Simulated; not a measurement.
**Geometry relaxation of FeHO2 (part 1 of 3)**

System: FeHO2 (Pnma, 16 atoms in the cell).
Method: DFT, PBE, plane-wave PAW, default files, scalar-relativistic, spin-polarised.

The structure derives from an entry of the Crystallography Open Database. It belongs to a series of runs on one base structure; here: ions relaxed at fixed cell.

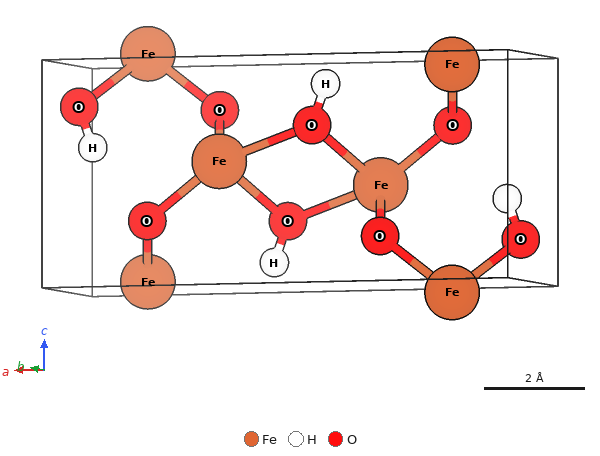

**Figure 1.** The starting structure (ball-and-stick view of the cell of the calculation, seen at an oblique angle).

### Input
```yaml
crystal:
  lattice:
    - [9.951, 0.0, 0.0]
    - [0.0, 3.0178, 0.0]
    - [0.0, 0.0, 4.5979]
  atoms:
    - { symbol: Fe, position: [0.85366, 0.25, 0.04893], spin: 5.0 }
    - { symbol: Fe, position: [0.14634, 0.75, 0.95107], spin: 5.0 }
    - { symbol: Fe, position: [0.64634, 0.75, 0.54893], spin: 5.0 }
    - { symbol: Fe, position: [0.35366, 0.25, 0.45107], spin: 5.0 }
    - { symbol: H, position: [0.082, 0.25, 0.379] }
    - { symbol: H, position: [0.918, 0.75, 0.621] }
    - { symbol: H, position: [0.418, 0.75, 0.879] }
    - { symbol: H, position: [0.582, 0.25, 0.121] }
    - { symbol: O, position: [0.19914, 0.25, 0.7057] }
    - { symbol: O, position: [0.80086, 0.75, 0.2943] }
    - { symbol: O, position: [0.30086, 0.75, 0.2057] }
    - { symbol: O, position: [0.69914, 0.25, 0.7943] }
    - { symbol: O, position: [0.05298, 0.25, 0.1987] }
    - { symbol: O, position: [0.94702, 0.75, 0.8013] }
    - { symbol: O, position: [0.44702, 0.75, 0.6987] }
    - { symbol: O, position: [0.55298, 0.25, 0.3013] }
magnetization:
  spin_polarized: true
kpoints:
  mp_grid: { grid: [5, 15, 10] }
scf:
  occupations: { method: fermi_dirac, width: 0.05 }
hamiltonian:
  xc: pbe
  pseudopotentials: { kind: paw }
output:
  forces: true
  stress: true
  populations: true
  efg:
    quadrupole_moments_barn: { Fe: 0.16, H: 0.00285783, O: -0.02558 }
    contact_densities: true
  write_density: true
  write_potential: true
  elf: true
  volumetric_format: npy
relax:
  f_tol: 0.02
  max_steps: 60
```

Launch command:
```bash
dft run input.yaml --threads 4 --pin off --max-ram 8192MiB --backend cpu --events-out ev --progress --plain --runs-dir out
```

### What the program printed
```
Warning: where an SCF of this run starts from atoms to list the orders of its open shells, Fe (sites 0, 1, 2, 3, from 0) starts with 4.00 μB on its 3d shell, in the place of the 5.00 μB that the deck gives it: its open shells can hold no more by Hund's first rule. To start from spheres of the given moment, type scf.initial_density.shell_occupations: []
Warning: output.stress: scf.convergence.dr2_threshold = 1e-7 eV (the SCF's general default) is looser than the 1.6e-9 eV advised for a printed stress (1e-10 eV for each atom of the cell: 16). What an SCF threshold leaves in a stress goes as its square root, and in the free energy as the threshold itself, and one threshold admits the most on a small cell: of the crystals measured, under no hybrid functional and no lock of the moments, on runs that ended without the residual-converged pass, on stresses that held no estimate of that error, the worst erred by over 100 MPa in a component at 1e-7 eV an atom and by under 5 at 1e-10. Every solve of this run answers to scf.convergence.dr2_threshold, and the tensor of one is reported: a single SCF on the reported geometry and on this run's grids (its basis.xc_grid and basis.ecutrho_ratio typed), with scf.convergence.dr2_threshold at 1.6e-9 eV or tighter, prints it and tightens no other solve. Else set scf.convergence.dr2_threshold to 1.6e-9 eV or tighter. The threshold is an SCF's pass mark: one that does not reach it within its budget of iterations ends unconverged, or closes short of it on a stop that the run arms, and scf.convergence.dr2_threshold's page says what that costs each kind of run
Engine: dft, aarch64-unknown-linux-gnu
Pseudopotentials: kind: paw
Pseudopotential: Fe, paw, valence charge 16, recommended cutoff 420 eV (normal), Fe.paw
Pseudopotential: H, paw, valence charge 1, recommended cutoff 420 eV (normal), H.paw
Pseudopotential: O, paw, valence charge 6, recommended cutoff 420 eV (normal), O.paw
Functional definition: PBE
  parameter kappa = 0.804
  parameter beta = 0.06672455060314922
  exchange = pbe_x(kappa = kappa, mu = beta*pi^2/3)
  correlation = pbe_c(beta = beta)
Crystal: 16 atoms, lattice volume = 138.076 Å³
Basis set: ecut = 420 eV, 2685 PW (Γ), exchange–correlation on 144×48×64 points (8 copies of the dense FFT grid, shifted against one another)
Bands: 84, of which v1, the nominal top of the filled ones, is band 58 counted from 1 (57 counted from 0)
Symmetry: 8 space group operations
Space group: Pnma (ITA 62), of the structure as read, at distance tolerance 5.2e-5 Å
Magnetic group: BNS 62.441 (UNI 539), of the structure as read, at distance tolerance 5.2e-5 Å
k-points: 144 of 750
Non-local potential: Fe, projectors of the file, l = 0: 3, l = 1: 2, l = 2: 3, l = 3: 1
Non-local potential: H, projectors of the file, l = 0: 2, l = 1: 1
Non-local potential: O, projectors of the file, l = 0: 2, l = 1: 2, l = 2: 1
PAW form: soft (Blöchl's): semilocal exchange-correlation on the pseudo side does not see the compensation charge
PAW one-centre angular grid: Fe, 590 points (default); XC on 64 Gauss nodes
PAW one-centre angular grid: H, 110 points (default); XC on 64 Gauss nodes
PAW one-centre angular grid: O, 110 points (default); XC on 64 Gauss nodes
Initial density: superposition of atomic densities (chi_scale 0.1, normalization cell, long waves kept (reshape's long-wave potential 0.09 eV rms))
Starting moments: Σ|m| = 20 μB on 4 of 16 sites
Initial wavefunctions: pseudopotential atomic-orbital guess
Functional: x = pbe(κ = 0.804, μ = 0.2195149727645171), c = pbe(β = 0.06672455060314922)
SCF iter   1: F=—  HF=-22522.872210 eV  |F-HF|=—  |Δ(HF+E_count)|=         —  Δρ=7.65e-2 (↑7.65e-2 ↓6.83e-2)  dr2=2.26e1  dr2_m=6.88e-1  M=15.563 μB ∫|m|=15.563 μB  β_m=0.30  ethr=3.10e-3  ⟨swp⟩=6.0  Hψ=89438  notcnv=0  defer=46
Mixer restart at iter 1: flushing history
preconditioner: auto → Kerker (q_TF=auto, 2.650 Å⁻¹)  [metal: Δε(μ)=0.001 eV  Ē_g=14.262 eV  σ=0.050 eV  W_gap=0.01  n_scr=44 (ndim 8)  ℏωp=29.0 eV  f_vac=0.000  D(μ)=22.26/eV (n_scr^D=366)]
spin=Collinear: Kerker preconditioning applied to the charge; magnetization (m = ρ↑ − ρ↓) channel mixes plain (no charge-response kernel on spin).
SCF iter   2: F=—  HF=-22521.602328 eV  |F-HF|=—  |Δ(HF+E_count)|=    1.27e0  Δρ=4.16e-2 (↑4.16e-2 ↓3.13e-2)  dr2=6.73e0  dr2_m=3.49e-1  M=16.004 μB ∫|m|=16.004 μB  β_m=0.40  ethr=3.10e-3  ⟨swp⟩=2.9  Hψ=49407  notcnv=0  defer=3600
SCF iter   3: F=—  HF=-22520.916469 eV  |F-HF|=—  |Δ(HF+E_count)|=   6.86e-1  Δρ=1.98e-2 (↑1.76e-2 ↓1.98e-2)  dr2=2.27e0  dr2_m=8.95e-2  M=15.937 μB ∫|m|=15.938 μB  β_m=0.57  ethr=3.10e-3  ⟨swp⟩=2.7  Hψ=43339  notcnv=0  defer=3613
SCF iter   4: F=—  HF=-22520.578796 eV  |F-HF|=—  |Δ(HF+E_count)|=   3.38e-1  Δρ=8.90e-3 (↑8.90e-3 ↓6.42e-3)  dr2=5.02e-1  dr2_m=1.38e-2  M=15.796 μB ∫|m|=15.803 μB  β_m=0.76  ethr=1.96e-3  ⟨swp⟩=2.3  Hψ=34918  notcnv=0  defer=3601
SCF iter   5: F=—  HF=-22520.538075 eV  |F-HF|=—  |Δ(HF+E_count)|=   4.07e-2  Δρ=5.10e-3 (↑5.10e-3 ↓4.72e-3)  dr2=1.24e-1  dr2_m=2.26e-3  M=15.698 μB ∫|m|=15.708 μB  β_m=0.80  ethr=4.33e-4  ⟨swp⟩=3.0  Hψ=40036  notcnv=0  defer=3616
SCF iter   6: F=—  HF=-22520.539586 eV  |F-HF|=—  |Δ(HF+E_count)|=         —  Δρ=3.91e-3 (↑3.91e-3 ↓3.29e-3)  dr2=2.87e-2  dr2_m=1.18e-2  M=15.835 μB ∫|m|=15.843 μB  β_m=0.80  ethr=1.07e-4  ⟨swp⟩=2.1  Hψ=40931  notcnv=0  defer=3616
SCF iter   7: F=—  HF=-22520.544444 eV  |F-HF|=—  |Δ(HF+E_count)|=   4.86e-3  Δρ=2.29e-3 (↑2.29e-3 ↓2.07e-3)  dr2=1.22e-2  dr2_m=4.61e-3  M=15.918 μB ∫|m|=15.926 μB  β_m=0.90  ethr=2.48e-5  ⟨swp⟩=2.7  Hψ=37186  notcnv=0  defer=3616
SCF iter   8: F=—  HF=-22520.547059 eV  |F-HF|=—  |Δ(HF+E_count)|=   2.62e-3  Δρ=1.72e-3 (↑1.14e-3 ↓1.72e-3)  dr2=3.45e-3  dr2_m=1.98e-3  M=16.067 μB ∫|m|=16.075 μB  β_m=0.95  ethr=1.05e-5  ⟨swp⟩=2.0  Hψ=36397  notcnv=0  defer=3616
SCF iter   9: F=—  HF=-22520.547579 eV  |F-HF|=—  |Δ(HF+E_count)|=   5.20e-4  Δρ=8.92e-4 (↑4.75e-4 ↓8.92e-4)  dr2=1.57e-3  dr2_m=2.95e-4  M=16.196 μB ∫|m|=16.203 μB  β_m=0.98  ethr=2.97e-6  ⟨swp⟩=2.0  Hψ=35821  notcnv=0  defer=3616
SCF iter  10: F=—  HF=-22520.547629 eV  |F-HF|=—  |Δ(HF+E_count)|=   5.04e-5  Δρ=1.68e-4 (↑1.27e-4 ↓1.68e-4)  dr2=6.22e-5  dr2_m=1.16e-5  M=16.245 μB ∫|m|=16.251 μB  β_m=0.99  ethr=1.35e-6  ⟨swp⟩=2.3  Hψ=37943  notcnv=0  defer=3616
SCF iter  11: F=—  HF=-22520.547684 eV  |F-HF|=—  |Δ(HF+E_count)|=   5.53e-5  Δρ=8.94e-5 (↑6.88e-5 ↓8.94e-5)  dr2=2.71e-5  dr2_m=1.04e-6  M=16.216 μB ∫|m|=16.223 μB  β_m=0.96  ethr=5.36e-8  ⟨swp⟩=2.3  Hψ=41368  notcnv=0  defer=3612
SCF iter  12: F=—  HF=-22520.547681 eV  |F-HF|=—  |Δ(HF+E_count)|=   3.01e-6  Δρ=5.40e-5 (↑4.02e-5 ↓5.40e-5)  dr2=1.03e-5  dr2_m=4.09e-7  M=16.221 μB ∫|m|=16.228 μB  β_m=0.89  ethr=2.33e-8  ⟨swp⟩=2.0  Hψ=40173  notcnv=0  defer=3612
SCF iter  13: F=-22520.547679 eV  HF=-22520.547679 eV  |F-HF|=6.31e-7  |Δ(HF+E_count)|=   2.10e-6  Δρ=2.65e-5 (↑1.90e-5 ↓2.65e-5)  dr2=1.63e-6  dr2_m=1.98e-7  M=16.221 μB ∫|m|=16.228 μB  ethr=8.62e-9  ⟨swp⟩=8.5  Hψ=168689  notcnv=0
SCF 1 converged in 13 iterations: F = -22520.547679 eV  dr2 = 1.63e-6
  greatest PAW one-centre occupation: 1.003 electrons in one spin orbital (limit 2), on the Fe atom at site 1 (counted from 0), in its partial waves of l = 1
relax step   1: F+E_penalty+E_count = -22520.54767863 eV  Δ(F+E_penalty+E_count) = +0.000e0 eV  max|allowed force component| = 6.439e0 eV/Å  Δτ_max = 0.0000 Å  (13 SCF iters, dr2 threshold 1.00e-5 eV, accepted)
Initial density: handed on by an earlier stage of this run
Starting moments: Σ|m| = 20 μB on 4 of 16 sites; this step starts from the density that it was given
Initial wavefunctions: those handed on with the density
iter 1 solved again at ethr=1.57e-4 eV; its pass at ethr=3.10e-3 eV (dr2=1.83e-1 eV) is discarded
SCF iter   1: F=—  HF=-22521.663003 eV  |F-HF|=—  |Δ(HF+E_count)|=         —  Δρ=1.01e-2 (↑9.95e-3 ↓1.01e-2)  dr2=1.82e-1  dr2_m=2.41e-2  M=16.007 μB ∫|m|=16.014 μB  β_m=0.30  ethr=1.57e-4  ⟨swp⟩=1.1  Hψ=82803  notcnv=0  defer=3665
preconditioner: auto → Kerker (q_TF=auto, 2.650 Å⁻¹)  [metal: Δε(μ)=0.002 eV  Ē_g=13.902 eV  σ=0.050 eV  W_gap=0.01  n_scr=44 (ndim 8)  ℏωp=29.0 eV  f_vac=0.052  D(μ)=18.10/eV (n_scr^D=276)]
spin=Collinear: Kerker preconditioning applied to the charge; magnetization (m = ρ↑ − ρ↓) channel mixes plain (no charge-response kernel on spin).
SCF iter   2: F=—  HF=-22521.736593 eV  |F-HF|=—  |Δ(HF+E_count)|=   7.36e-2  Δρ=7.32e-3 (↑7.12e-3 ↓7.32e-3)  dr2=9.38e-2  dr2_m=1.52e-2  M=15.967 μB ∫|m|=15.975 μB  β_m=0.65  ethr=1.57e-4  ⟨swp⟩=2.0  Hψ=25708  notcnv=0  defer=3665
SCF iter   3: F=—  HF=-22521.803459 eV  |F-HF|=—  |Δ(HF+E_count)|=   6.69e-2  Δρ=1.80e-3 (↑1.71e-3 ↓1.80e-3)  dr2=3.26e-3  dr2_m=3.06e-3  M=15.818 μB ∫|m|=15.825 μB  β_m=0.82  ethr=8.08e-5  ⟨swp⟩=2.0  Hψ=40111  notcnv=0  defer=3665
SCF iter   4: F=—  HF=-22521.801961 eV  |F-HF|=—  |Δ(HF+E_count)|=   1.50e-3  Δρ=4.95e-4 (↑4.40e-4 ↓4.95e-4)  dr2=5.99e-4  dr2_m=2.75e-5  M=15.754 μB ∫|m|=15.762 μB  β_m=0.82  ethr=2.81e-6  ⟨swp⟩=2.0  Hψ=39325  notcnv=0  defer=3663
SCF iter   5: F=—  HF=-22521.802493 eV  |F-HF|=—  |Δ(HF+E_count)|=   5.32e-4  Δρ=3.26e-4 (↑1.53e-4 ↓3.26e-4)  dr2=1.98e-4  dr2_m=2.00e-5  M=15.761 μB ∫|m|=15.769 μB  β_m=0.86  ethr=5.17e-7  ⟨swp⟩=2.0  Hψ=36746  notcnv=0  defer=3663
SCF iter   6: F=—  HF=-22521.802542 eV  |F-HF|=—  |Δ(HF+E_count)|=   4.86e-5  Δρ=1.39e-4 (↑1.39e-4 ↓1.03e-4)  dr2=4.51e-5  dr2_m=8.51e-6  M=15.766 μB ∫|m|=15.774 μB  β_m=0.88  ethr=1.71e-7  ⟨swp⟩=2.0  Hψ=40080  notcnv=0  defer=3663
SCF iter   7: F=-22521.802531 eV  HF=-22521.802537 eV  |F-HF|=5.94e-6  |Δ(HF+E_count)|=   4.75e-6  Δρ=7.14e-5 (↑3.30e-5 ↓7.14e-5)  dr2=1.41e-5  dr2_m=1.45e-6  M=15.769 μB ∫|m|=15.776 μB  ethr=3.89e-8  ⟨swp⟩=9.0  Hψ=170520  notcnv=0
SCF 2 converged in 7 iterations: F = -22521.802531 eV  dr2 = 1.41e-5
[... from here on the iterations of each SCF are left out, up to the last one ...]
relax step   2: F+E_penalty+E_count = -22521.80253090 eV  Δ(F+E_penalty+E_count) = -1.255e0 eV  max|allowed force component| = 1.392e0 eV/Å  Δτ_max = 0.0962 Å  (7 SCF iters, dr2 threshold 1.00e-4 eV, accepted)
preconditioner: auto → Kerker (q_TF=auto, 2.085 Å⁻¹)  [metal: Δε(μ)=0.000 eV  Ē_g=13.844 eV  σ=0.050 eV  W_gap=0.00  n_scr=18 (ndim 8)  ℏωp=29.0 eV  f_vac=0.053  D(μ)=18.28/eV (n_scr^D=280)]
spin=Collinear: Kerker preconditioning applied to the charge; magnetization (m = ρ↑ − ρ↓) channel mixes plain (no charge-response kernel on spin).
SCF 3 converged in 6 iterations: F = -22521.900001 eV  dr2 = 1.77e-5
relax step   3: F+E_penalty+E_count = -22521.90000053 eV  Δ(F+E_penalty+E_count) = -9.747e-2 eV  max|allowed force component| = 3.689e-1 eV/Å  Δτ_max = 0.0221 Å  (6 SCF iters, dr2 threshold 1.00e-4 eV, accepted)
preconditioner: auto → Kerker (q_TF=auto, 2.086 Å⁻¹)  [metal: Δε(μ)=0.000 eV  Ē_g=13.826 eV  σ=0.050 eV  W_gap=0.00  n_scr=18 (ndim 8)  ℏωp=29.0 eV  f_vac=0.052  D(μ)=17.99/eV (n_scr^D=272)]
spin=Collinear: Kerker preconditioning applied to the charge; magnetization (m = ρ↑ − ρ↓) channel mixes plain (no charge-response kernel on spin).
SCF 4 converged in 8 iterations: F = -22521.928269 eV  dr2 = 1.39e-6
relax step   4: F+E_penalty+E_count = -22521.92826897 eV  Δ(F+E_penalty+E_count) = -2.827e-2 eV  max|allowed force component| = 2.455e-1 eV/Å  Δτ_max = 0.0386 Å  (8 SCF iters, dr2 threshold 8.50e-6 eV, accepted)
preconditioner: auto → Kerker (q_TF=auto, 2.650 Å⁻¹)  [metal: Δε(μ)=0.000 eV  Ē_g=13.810 eV  σ=0.050 eV  W_gap=0.00  n_scr=44 (ndim 8)  ℏωp=29.0 eV  f_vac=0.058  D(μ)=16.12/eV (n_scr^D=224)]
spin=Collinear: Kerker preconditioning applied to the charge; magnetization (m = ρ↑ − ρ↓) channel mixes plain (no charge-response kernel on spin).
SCF 5 converged in 10 iterations: F = -22521.948052 eV  dr2 = 9.77e-7
relax step   5: F+E_penalty+E_count = -22521.94805237 eV  Δ(F+E_penalty+E_count) = -1.978e-2 eV  max|allowed force component| = 2.485e-1 eV/Å  Δτ_max = 0.1162 Å  (10 SCF iters, dr2 threshold 4.23e-6 eV, accepted)
preconditioner: auto → Kerker (q_TF=auto, 2.089 Å⁻¹)  [metal: Δε(μ)=0.000 eV  Ē_g=13.835 eV  σ=0.050 eV  W_gap=0.00  n_scr=18 (ndim 8)  ℏωp=29.0 eV  f_vac=0.057  D(μ)=14.56/eV (n_scr^D=186)]
spin=Collinear: Kerker preconditioning applied to the charge; magnetization (m = ρ↑ − ρ↓) channel mixes plain (no charge-response kernel on spin).
SCF 6 converged in 6 iterations: F = -22521.946235 eV  dr2 = 1.48e-5
relax step   6: F+E_penalty+E_count = -22521.94623502 eV  Δ(F+E_penalty+E_count) = +1.817e-3 eV  max|allowed force component| = 3.032e-1 eV/Å  Δτ_max = 0.0225 Å  (6 SCF iters, dr2 threshold 2.73e-5 eV, rejected (line search))
preconditioner: auto → Kerker (q_TF=auto, 2.089 Å⁻¹)  [metal: Δε(μ)=0.001 eV  Ē_g=13.820 eV  σ=0.050 eV  W_gap=0.01  n_scr=18 (ndim 8)  ℏωp=29.0 eV  f_vac=0.054  D(μ)=14.74/eV (n_scr^D=190)]
spin=Collinear: Kerker preconditioning applied to the charge; magnetization (m = ρ↑ − ρ↓) channel mixes plain (no charge-response kernel on spin).
SCF 7 converged in 9 iterations: F = -22521.959092 eV  dr2 = 7.17e-9
relax step   7: F+E_penalty+E_count = -22521.95909223 eV  Δ(F+E_penalty+E_count) = -1.104e-2 eV  max|allowed force component| = 5.315e-2 eV/Å  Δτ_max = 0.0110 Å  (9 SCF iters, accepted)
SCF iter   1: F=—  HF=-22521.959353 eV  |F-HF|=—  |Δ(HF+E_count)|=         —  Δρ=1.71e-3 (↑1.54e-3 ↓1.71e-3)  dr2=1.52e-3  dr2_m=2.31e-3  M=16.810 μB ∫|m|=16.818 μB  β_m=0.65  ethr=4.23e-5  ⟨swp⟩=2.8  Hψ=47658  notcnv=0  defer=3665
preconditioner: auto → Kerker (q_TF=auto, 2.089 Å⁻¹)  [metal: Δε(μ)=0.001 eV  Ē_g=13.829 eV  σ=0.050 eV  W_gap=0.00  n_scr=18 (ndim 8)  ℏωp=29.0 eV  f_vac=0.055  D(μ)=15.06/eV (n_scr^D=200)]
spin=Collinear: Kerker preconditioning applied to the charge; magnetization (m = ρ↑ − ρ↓) channel mixes plain (no charge-response kernel on spin).
SCF iter   2: F=—  HF=-22521.960612 eV  |F-HF|=—  |Δ(HF+E_count)|=   1.26e-3  Δρ=7.42e-4 (↑6.24e-4 ↓7.42e-4)  dr2=3.72e-4  dr2_m=3.94e-4  M=16.804 μB ∫|m|=16.811 μB  β_m=0.65  ethr=1.31e-6  ⟨swp⟩=2.2  Hψ=34928  notcnv=0  defer=3665
SCF iter   3: F=—  HF=-22521.960998 eV  |F-HF|=—  |Δ(HF+E_count)|=   3.85e-4  Δρ=2.96e-4 (↑2.20e-4 ↓2.96e-4)  dr2=4.32e-5  dr2_m=6.59e-5  M=16.791 μB ∫|m|=16.799 μB  β_m=0.82  ethr=3.21e-7  ⟨swp⟩=2.2  Hψ=35389  notcnv=0  defer=3665
SCF iter   4: F=—  HF=-22521.961033 eV  |F-HF|=—  |Δ(HF+E_count)|=   3.57e-5  Δρ=2.18e-4 (↑7.92e-5 ↓2.18e-4)  dr2=3.04e-5  dr2_m=2.32e-5  M=16.785 μB ∫|m|=16.793 μB  β_m=0.91  ethr=3.73e-8  ⟨swp⟩=2.0  Hψ=38410  notcnv=0  defer=3665
SCF iter   5: F=—  HF=-22521.961070 eV  |F-HF|=—  |Δ(HF+E_count)|=   3.70e-5  Δρ=1.31e-4 (↑1.31e-4 ↓5.73e-5)  dr2=1.25e-5  dr2_m=6.41e-6  M=16.770 μB ∫|m|=16.778 μB  β_m=0.90  ethr=2.62e-8  ⟨swp⟩=2.4  Hψ=42414  notcnv=0  defer=3665
SCF iter   6: F=—  HF=-22521.961065 eV  |F-HF|=—  |Δ(HF+E_count)|=   5.72e-6  Δρ=2.77e-5 (↑2.27e-5 ↓2.77e-5)  dr2=1.53e-6  dr2_m=3.16e-7  M=16.769 μB ∫|m|=16.777 μB  β_m=0.87  ethr=1.08e-8  ⟨swp⟩=2.0  Hψ=41163  notcnv=0  defer=3665
SCF iter   7: F=—  HF=-22521.961065 eV  |F-HF|=—  |Δ(HF+E_count)|=   3.50e-7  Δρ=1.50e-5 (↑6.08e-6 ↓1.50e-5)  dr2=1.08e-7  dr2_m=9.87e-8  M=16.771 μB ∫|m|=16.778 μB  β_m=0.93  ethr=1.32e-9  ⟨swp⟩=2.0  Hψ=35177  notcnv=0  defer=3665
SCF iter   8: F=—  HF=-22521.961065 eV  |F-HF|=—  |Δ(HF+E_count)|=   1.69e-7  Δρ=7.94e-6 (↑5.83e-6 ↓7.94e-6)  dr2=3.48e-8  dr2_m=3.53e-8  M=16.771 μB ∫|m|=16.779 μB  β_m=0.97  ethr=9.29e-11  ⟨swp⟩=2.1  Hψ=41231  notcnv=0  defer=3665
SCF iter   9: F=-22521.961065 eV  HF=-22521.961065 eV  |F-HF|=4.01e-9  |Δ(HF+E_count)|=   5.46e-8  Δρ=2.01e-6 (↑1.12e-6 ↓2.01e-6)  dr2=6.44e-9  dr2_m=9.61e-10  M=16.771 μB ∫|m|=16.779 μB  ethr=3.00e-11  ⟨swp⟩=6.6  Hψ=136863  notcnv=0
SCF 8 converged in 9 iterations: F = -22521.961065 eV  dr2 = 6.44e-9
relax step   8: F+E_penalty+E_count = -22521.96106517 eV  Δ(F+E_penalty+E_count) = -1.973e-3 eV  max|allowed force component| = 1.217e-2 eV/Å  Δτ_max = 0.0183 Å  (9 SCF iters, accepted)
```

Cost: a run of the calculation behind this (16 atoms in its input) took 12 min of wall time on 4 threads of Arm Neoverse V1, with a peak memory of 2.7 GiB. The host was shared, and the program was a development build.
